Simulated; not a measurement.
# Calculations on VO₂

**1. Relaxation**

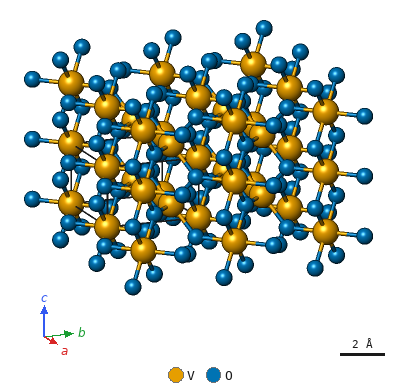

Crystalline VO$_{2}$ (set up in P4_2/mnm), before the relaxation. A ball-and-stick model of the cell of the calculation, repeated 2 × 2 × 2 with one cell outlined, seen from a free direction.

The calculation used DFT PBE, scalar-relativistic, plane waves, PAW.

Input
```yaml
crystal:
  lattice:
    - [4.53, 0.0, 0.0]
    - [0.0, 4.53, 0.0]
    - [0.0, 0.0, 2.869]
  atoms:
    - { symbol: V, position: [0.0, 0.0, 0.0], spin: 0.91 }
    - { symbol: V, position: [0.5, 0.5, 0.5], spin: 0.91 }
    - { symbol: O, position: [0.305, 0.305, 0.0] }
    - { symbol: O, position: [0.195, 0.805, 0.5] }
    - { symbol: O, position: [0.695, 0.695, 0.0] }
    - { symbol: O, position: [0.805, 0.195, 0.5] }
basis:
  ecutwfc: 420
kpoints:
  mp_grid: { grid: [8, 8, 12] }
hamiltonian:
  xc: pbe
scf:
  occupations: { method: gaussian, width: 0.1 }
output:
  forces: true
  stress: true
  eigenvalues: true
  populations: true
magnetization:
  spin_polarized: true
relax:
  adjacent_minimum: "off"
  f_tol: 0.005
  max_steps: 80
  cell: { stress_tol: 0.05 }
```

Launched with:
```bash
dft run input.yaml --threads 4 --pin off --max-ram 8192MiB --backend cpu --events-out ev --progress --plain --runs-dir out
```

**Where does the relaxation end?**

The largest moves relative to the cell, 0.032 Å, are those of O3, O4, O5 and O6. O6 goes along [−1 1 0]. V stays in place. Cell: a = b 4.530 → 4.584 Å (+1.2 %), c 2.869 → 2.838 Å (−1.1 %). Volume +1.3 %. Among the contacts that change: V1–V1 2.869 → 2.838 Å, V1–O4 1.902 → 1.922 Å, V1–O3 1.954 → 1.945 Å. Among the angles between lasting bonds that change: O4–V1–O4 97.9° → 95.2°, V2–O3–V2 97.9° → 95.2°, O4–V1–O6 82.1° → 84.8°. The space group stays P4_2/mnm (No. 136). After 4 accepted moves (6 points after the start) the energy has fallen by 9.7 meV per atom. Largest force component: 0.4 eV/Å at the start, under 0.0001 eV/Å at the end. Pressure: 4.50 GPa at the start and 0.01 GPa at the end. The SCF was repeated twice at an unchanged geometry on a basis and grid sized afresh for the cell, which shifted the energy by 0.8 meV per atom at most.

The end point in the same view:

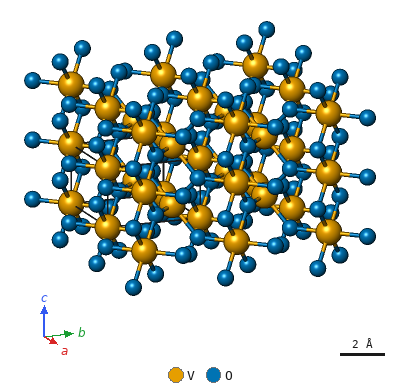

**2. Relaxation**

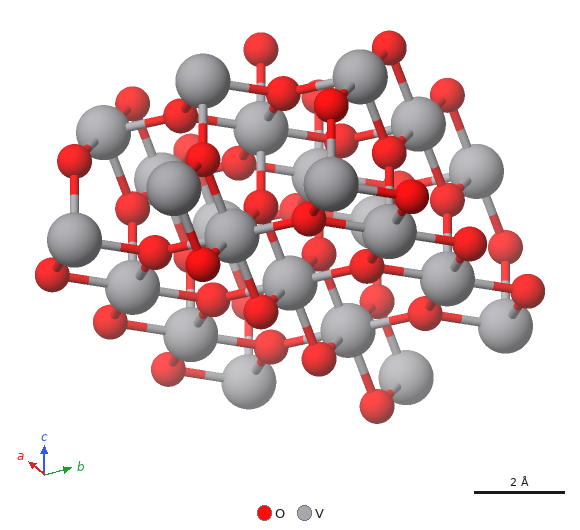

A slab of composition VO2 (cut from the P4_2/mnm phase), before the relaxation. A ball-and-stick model of the atoms within 5.8 Å of the atom that moves most (axes of the 3 × 1 repeat of the cell, outlined in the plane, without the vacuum), seen from a free direction.

Case: (1 1 0) slab, atoms relaxed. The slab is the (1 1 0) face of VO2.

The calculation used an electronic-structure code, DFT PBE, scalar-relativistic, plane waves, PAW.

The input:
```yaml
crystal:
  lattice:
    - [2.8383680537, 0.0, 0.0]
    - [0.0, 6.4821129199, 0.0]
    - [0.0, 0.0, 27.3161072223]
  atoms:
    - { symbol: O, position: [0.0, 0.0, 0.2745632802] }
    - { symbol: V, position: [0.0, 0.5, 0.3220249814], spin: 0.92 }
    - { symbol: V, position: [0.5, 0.0, 0.3220249814], spin: 0.92 }
    - { symbol: O, position: [0.5, 0.2999928515, 0.3220249814] }
    - { symbol: O, position: [0.5, 0.7000071485, 0.3220249814] }
    - { symbol: O, position: [0.0, 0.0, 0.3694866827] }
    - { symbol: O, position: [0.0, 0.5, 0.3932132925] }
    - { symbol: V, position: [0.0, 0.0, 0.4406749938], spin: 0.92 }
    - { symbol: V, position: [0.5, 0.5, 0.4406749938], spin: 0.92 }
    - { symbol: O, position: [0.5, 0.7999928515, 0.4406749938] }
    - { symbol: O, position: [0.5, 0.2000071485, 0.4406749938] }
    - { symbol: O, position: [0.0, 0.5, 0.4881366951] }
    - { symbol: O, position: [0.0, 0.0, 0.5118633049] }
    - { symbol: V, position: [0.0, 0.5, 0.5593250062], spin: 0.92 }
    - { symbol: V, position: [0.5, 0.0, 0.5593250062], spin: 0.92 }
    - { symbol: O, position: [0.5, 0.2999928515, 0.5593250062] }
    - { symbol: O, position: [0.5, 0.7000071485, 0.5593250062] }
    - { symbol: O, position: [0.0, 0.0, 0.6067867075] }
    - { symbol: O, position: [0.0, 0.5, 0.6305133173] }
    - { symbol: V, position: [0.0, 0.0, 0.6779750186], spin: 0.92 }
    - { symbol: V, position: [0.5, 0.5, 0.6779750186], spin: 0.92 }
    - { symbol: O, position: [0.5, 0.7999928515, 0.6779750186] }
    - { symbol: O, position: [0.5, 0.2000071485, 0.6779750186] }
    - { symbol: O, position: [0.0, 0.5, 0.7254367198] }
basis:
  ecutwfc: 420
kpoints:
  mp_grid: { grid: [12, 6, 1] }
hamiltonian:
  xc: pbe
scf:
  occupations: { method: gaussian, width: 0.1 }
output:
  forces: true
  eigenvalues: true
  populations: true
  write_density: true
  write_potential: true
  elf: true
  volumetric_format: npy
magnetization:
  spin_polarized: true
relax:
  adjacent_minimum: "off"
  f_tol: 0.02
  max_steps: 60
efield:
  axis: 3
  dipole_correction: true
  ramp_width: 0.04
checkpoint:
  read: start.run
  write: ck
  compress: false
  write_wavefunctions: false
  write_every: 100000
```

Launched with:
```bash
dft run input.yaml --threads 4 --pin off --max-ram 8192MiB --backend cpu --events-out ev --progress --plain --runs-dir out
```

Question: What does the optimiser find from here?

Answer: The largest moves relative to the layer's centre, 0.32 Å, are those of V3 and V21. V3 goes along the normal (−c). Largest moves by element: V 0.32 Å, O 0.22 Å. The lattice vectors keep their values. Some distances before and after: V2–O7 1.945 → 1.731 Å, V8–O13 1.945 → 2.158 Å, O1–V3 1.922 → 1.774 Å, O6–V8 1.945 → 1.821 Å. Among the angles between lasting bonds that change: O4–V2–O5 180.0° → 155.0°, O10–V8–O11 180.0° → 167.3°, O4–V2–O7 90.0° → 102.5°. After 6 geometry steps the energy has fallen by 2.208 eV per cell of the calculation. Largest force component: 3.3 eV/Å at the start, 0.012 eV/Å at the end. Cost: 17 min on 4 threads of Intel(R) Xeon(R) Platinum 8488C (Sapphire Rapids) (shared host), peak memory 3.3 GiB.

The end point in the same view:

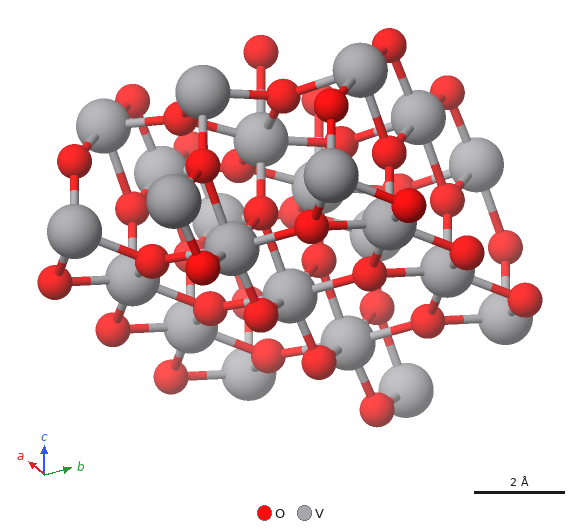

**3. A change**

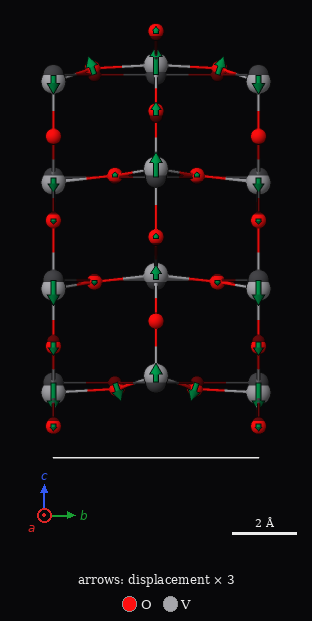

A (1 1 0) slab of VO2 as cut from the relaxed bulk, drawn pale, and a changed version of it, drawn solid. The green arrows show how the atoms are displaced, magnified 3 times. A ball-and-stick model of the 2 × 1 repeat of the cell, outlined in the plane, without the vacuum, seen along the a axis.

Computed with an electronic-structure code, DFT PBE, scalar-relativistic, plane waves, PAW. Settings: plane-wave cutoff 420 eV; occupations gaussian; smearing width 0.1 eV; collinear spin. The k-mesh is chosen for each cell (12×6×11, 12×6×1).

Question: What was done to the structure, and with what result?

Answer: The atoms of the slab are relaxed at the bulk's in-plane cell. The surface energy (mean of the two faces) falls from 1.14 to 0.17 J/m². The top spacing, between the O and V2O2 planes, goes from 1.30 to 1.25 Å (−3.4 %), the bottom one (O to V2O2) from 1.30 to 1.25 Å (−3.4 %). The lattice vectors keep their values. The largest moves relative to the layer's centre, 0.32 Å, are those of V atoms. Largest moves by element: V 0.32 Å, O 0.22 Å. Among the bonded contacts that change: O–V 1.945 → 1.731 to 2.158 Å, O–V 1.922 → 1.774 to 2.037 Å.
